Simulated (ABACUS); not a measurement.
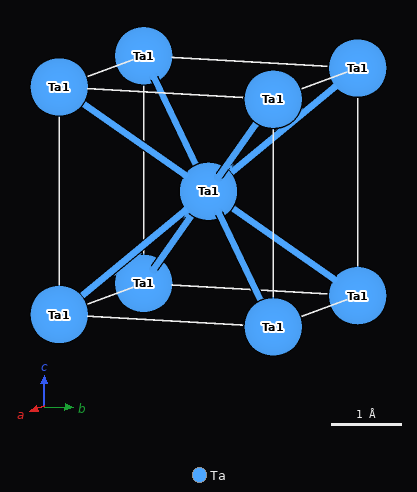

**Figure 1.** The structure as given in the input (ball-and-stick view of the cell 2 times as large as that of the calculation, set on its symmetry axes, seen slightly off an axis; atoms are numbered from 1 in the order of the input). Near neighbours in the crystal (not all of them lie inside the picture): Ta has 8 Ta at 2.86 Å.

# Ta: geometry relaxation (part 1 of 3)

System: Ta (1 atom in the cell).
Method: Kohn-Sham DFT of a periodic cell, RPBE, PseudoDojo NC SR 0.5 PBE standard, no spin polarisation (ABACUS 3.10.1).

The structure derives from an entry of the Crystallography Open Database.

### Output
```
ABACUS v3.10.1

               Atomic-orbital Based Ab-initio Computation at UStc

 ------------------------------------------------------------------------------------

 READING GENERAL INFORMATION
                           global_out_dir = OUT.Ta/
                           global_in_card = INPUT
                               pseudo_dir = ./
                              orbital_dir =
                                    DSIZE = 4
                                    GSIZE = 1

 READING UNITCELL INFORMATION
                                    ntype = 1
                  lattice constant (Bohr) = 5.40481
              lattice constant (Angstrom) = 2.8601

 READING ATOM TYPE 1
                               atom label = Ta
                      L=0, number of zeta = 1
                      L=1, number of zeta = 1
                      L=2, number of zeta = 1
             number of atom for this type = 1

                        TOTAL ATOM NUMBER = 1
CARTESIAN COORDINATES ( UNIT =       5.404807309500 Bohr ).
    atom                   x                   y                   z     mag                  vx                  vy                  vz
tauc_Ta1            0.0000000000        0.0000000000        0.0000000000  0.0000        0.0000000000        0.0000000000        0.0000000000

                          Volume (Bohr^3) = 121.54
                             Volume (A^3) = 18.0103

 Lattice vectors: (Cartesian coordinate: in unit of a_0)
             -0.57735            +0.57735            +0.57735
             +0.57735            -0.57735            +0.57735
             +0.57735            +0.57735            -0.57735
 Reciprocal vectors: (Cartesian coordinate: in unit of 2 pi/a_0)
                   +0           +0.866025           +0.866025
            +0.866025                  +0           +0.866025
            +0.866025           +0.866025                  +0
 The esolver type has been set to : ksdft_pw

                PAO radial cut off (Bohr) = 10

 Read in pseudopotential file is Ta.upf
                     pseudopotential type = NC
          exchange-correlation functional = PBE
                 nonlocal core correction = 1
                        valence electrons = 13
                                     lmax = 3
                           number of zeta = 4
                     number of projectors = 8
                           L of projector = 0
                           L of projector = 0
                           L of projector = 1
                           L of projector = 1
                           L of projector = 2
                           L of projector = 2
                           L of projector = 3
                           L of projector = 3
 XC functional updated to : GGA_X_RPBE+GGA_C_PBE
          exchange-correlation functional = GGA_X_RPBE+GGA_C_PBE
     initial pseudo atomic orbital number = 10

 SETUP THE ELECTRONS NUMBER
            electron number of element Ta = 13
      total electron number of element Ta = 13
            AUTOSET number of electrons:  = 13
                           occupied bands = 7
                                   NBANDS = 11
                                   NLOCAL = 9

%%%%%%%%%%%%%%%%%%%%%%%%%%%%%%%%%%%%%%%%%%%%%%%%%%%%%%%%%%%%%%%%%%%%%%%%%%%%%%%%%%%%%%%%%%%%%%%%%%%%%%%%%%
 Warning: the number of valence electrons in pseudopotential > 5 for Ta: [Xe] 4f14 5d3 6s2
 Pseudopotentials with additional electrons can yield (more) accurate outcomes, but may be less efficient.
 If you're confident that your chosen pseudopotential is appropriate, you can safely ignore this warning.
%%%%%%%%%%%%%%%%%%%%%%%%%%%%%%%%%%%%%%%%%%%%%%%%%%%%%%%%%%%%%%%%%%%%%%%%%%%%%%%%%%%%%%%%%%%%%%%%%%%%%%%%%%

 SETUP THE PLANE WAVE BASIS
 energy cutoff for charge/potential (unit:Ry) = 232
            fft grid for charge/potential = [ 27, 27, 27 ]
                        fft grid division = [ 1, 1, 1 ]
        big fft grid for charge/potential = [ 27, 27, 27 ]
                                     nbxx = 19683
                                     nrxx = 19683

 SETUP PLANE WAVES FOR CHARGE/POTENTIAL
                    number of plane waves = 7155
                         number of sticks = 507

 PARALLEL PW FOR CHARGE/POTENTIAL
     PROC   COLUMNS(POT)             PW
        1            507           7155
 --------------- sum -------------------
        1            507           7155
                            number of |g| = 107
                                  max |g| = 171
                                  min |g| = 0

----------- Double Check Mixing Parameters Begin ------------
mixing_type: broyden
mixing_beta: 0.7
mixing_gg0: 1
mixing_gg0_min: 0.1
mixing_ndim: 8
----------- Double Check Mixing Parameters End ------------

 LATTICE VECTORS: (CARTESIAN COORDINATE: IN UNIT OF A0)
             -0.57735            +0.57735            +0.57735
             +0.57735            -0.57735            +0.57735
             +0.57735            +0.57735            -0.57735
                       right hand lattice = 1
                                   NORM_A = 1
                                   NORM_B = 1
                                   NORM_C = 1
                           ALPHA (DEGREE) = 109.471
                           BETA  (DEGREE) = 109.471
                           GAMMA (DEGREE) = 109.471

 The lattice vectors have been changed (STRU_SIMPLE.cif)

(for optimal symmetric configuration:)
                             BRAVAIS TYPE = 2
                     BRAVAIS LATTICE NAME = 02. Cubic I (body-centered)
                                    ibrav = 2
                                    IBRAV = 2
                                  BRAVAIS = BODY CENTERED CUBIC
                       LATTICE CONSTANT A = 1.1547
Original cell was already a primitive cell.
                        ROTATION MATRICES = 48
              PURE POINT GROUP OPERATIONS = 48
                   SPACE GROUP OPERATIONS = 48
                              POINT GROUP = O_h
               POINT GROUP IN SPACE GROUP = O_h

 SETUP K-POINTS
                                    nspin = 1
                   Input type of k points = Monkhorst-Pack(Gamma)
                                   nkstot = 729
                       right hand lattice = 1
(for reciprocal lattice: )
                             BRAVAIS TYPE = 3
                     BRAVAIS LATTICE NAME = 03. Cubic F (face-centered)
                                    ibrav = 3
                       right hand lattice = 1
(for k-lattice: )
                             BRAVAIS TYPE = 3
                     BRAVAIS LATTICE NAME = 03. Cubic F (face-centered)
                                    ibrav = 3
                       right hand lattice = 1
                        ROTATION MATRICES = 48
                               nkstot_ibz = 35
K-POINTS REDUCTION ACCORDING TO SYMMETRY
     IBZ    DIRECT_X    DIRECT_Y    DIRECT_Z  WEIGHT  ibz2bz
       1  0.00000000  0.00000000  0.00000000  0.0014       0
       2 -0.11111111  0.11111111  0.00000000  0.0165       1
       3 -0.22222222  0.22222222  0.00000000  0.0165       2
       4 -0.33333333  0.33333333  0.00000000  0.0165       3
       5 -0.44444444  0.44444444  0.00000000  0.0165       4
       6 -0.22222222  0.11111111  0.11111111  0.0329      10
       7 -0.11111111 -0.22222222  0.33333333  0.0658      11
       8 -0.44444444  0.33333333  0.11111111  0.0658      12
       9  0.44444444  0.44444444  0.11111111  0.0329      13
      10 -0.22222222 -0.22222222  0.44444444  0.0329      20
      11  0.44444444  0.33333333  0.22222222  0.0658      21
      12  0.33333333  0.33333333  0.33333333  0.0110      30
      13 -0.11111111 -0.11111111  0.33333333  0.0110      91
      14 -0.11111111 -0.22222222  0.44444444  0.0329      92
      15  0.44444444  0.33333333  0.11111111  0.0329      93
      16 -0.11111111  0.11111111  0.11111111  0.0082      98
      17  0.44444444  0.22222222  0.22222222  0.0329     101
      18  0.33333333  0.33333333  0.22222222  0.0329     102
      19 -0.22222222  0.22222222  0.11111111  0.0329     106
      20 -0.33333333  0.33333333  0.11111111  0.0329     114
      21 -0.33333333  0.22222222  0.22222222  0.0329     115
      22 -0.44444444  0.44444444  0.11111111  0.0329     122
      23 -0.44444444  0.33333333  0.22222222  0.0658     123
      24  0.44444444  0.44444444  0.22222222  0.0329     131
      25  0.44444444  0.33333333  0.33333333  0.0329     132
      26  0.22222222  0.22222222  0.33333333  0.0110     182
      27 -0.22222222  0.22222222  0.22222222  0.0082     187
      28 -0.33333333  0.33333333  0.22222222  0.0329     195
      29 -0.44444444  0.44444444  0.22222222  0.0329     203
      30 -0.44444444  0.33333333  0.33333333  0.0329     204
[... 5 further k points ...]

                               nkstot now = 35
[... K-POINTS DIRECT COORDINATES: 35 rows ...]

           k-point number in this process = 9
       minimum distributed K point number = 8
[... stars of the k points ...]

[... K-POINTS CARTESIAN COORDINATES: 9 rows ...]

[... K-POINTS DIRECT COORDINATES: 9 rows ...]

 SETUP PLANE WAVES FOR WAVE FUNCTIONS
     energy cutoff for wavefunc (unit:Ry) = 58
              fft grid for wave functions = [ 27, 27, 27 ]
                    number of plane waves = 1433
                         number of sticks = 173

 PARALLEL PW FOR WAVE FUNCTIONS
     PROC   COLUMNS(POT)             PW
        1            173           1433
 --------------- sum -------------------
        1            173           1433

 SETUP NONLOCAL PSEUDOPOTENTIALS IN PLANE WAVE BASIS
 Ta non-local projectors:
 projector 1 L=0
 projector 2 L=0
 projector 3 L=1
 projector 4 L=1
 projector 5 L=2
 projector 6 L=2
 projector 7 L=3
 projector 8 L=3
      TOTAL NUMBER OF NONLOCAL PROJECTORS = 32

 Init Non-Local PseudoPotential table :
 Init Non-Local-Pseudopotential done.

                                     npwx = 935

 Make real space PAO into reciprocal space.
       max mesh points in Pseudopotential = 1001
     dq(describe PAO in reciprocal space) = 0.01
                                    max q = 1531

 number of pseudo atomic orbitals for Ta is 4
WARNING: norm of atomic wavefunction # 3 of atomic type Ta is 0.999937, renormalized
WARNING: norm of atomic wavefunction # 4 of atomic type Ta is 0.999865, renormalized

 -------------------------------------------
 STEP OF RELAXATION : 1
 -------------------------------------------
                                 init_chg = atomic

 PW ALGORITHM --------------- ION=   1  ELEC=   1--------------------------------
 Notice: Threshold on eigenvalues was too large.
 hsover_error=0.13 > DRHO=0.0237853
 Origin diag ethr = 0.01
 New diag ethr = 0.000182964

 Density error is 0.0245968387139
                          Error Threshold = 0.000182963859748
----------------------------------------------------------
     Energy           Rydberg                 eV
----------------------------------------------------------
 E_KohnSham     -130.2518562772      -1772.1674204476
 E_Harris       -131.1045651932      -1783.7691204395
 E_Fermi        1.3847410578         18.8403686402
----------------------------------------------------------

 PW ALGORITHM --------------- ION=   1  ELEC=   2--------------------------------

 Density error is 0.000524448056322
                          Error Threshold = 0.000189206451645
----------------------------------------------------------
     Energy           Rydberg                 eV
----------------------------------------------------------
 E_KohnSham     -130.2556602705      -1772.2191764313
 E_Harris       -130.2599721875      -1772.2778430709
 E_Fermi        1.3671171872         18.6005835791
----------------------------------------------------------

 PW ALGORITHM --------------- ION=   1  ELEC=   3--------------------------------

 Density error is 5.81110387446e-05
                          Error Threshold = 4.03421581786e-06
----------------------------------------------------------
     Energy           Rydberg                 eV
----------------------------------------------------------
 E_KohnSham     -130.2557131347      -1772.2198956854
 E_Harris       -130.2674899773      -1772.3801278490
 E_Fermi        1.3671830775         18.6014800636
----------------------------------------------------------

 PW ALGORITHM --------------- ION=   1  ELEC=   4--------------------------------

 Density error is 1.60946081522e-07
                          Error Threshold = 4.47007990343e-07
----------------------------------------------------------
     Energy           Rydberg                 eV
----------------------------------------------------------
 E_KohnSham     -130.2557162753      -1772.2199384160
 E_Harris       -130.2567330915      -1772.2337729098
 E_Fermi        1.3669210635         18.5979151800
----------------------------------------------------------

 PW ALGORITHM --------------- ION=   1  ELEC=   5--------------------------------

 Density error is 1.13194329885e-08
                          Error Threshold = 1.23804678094e-09
```

Command: `OMP_NUM_THREADS=1 mpirun -np 4 abacus > log`.
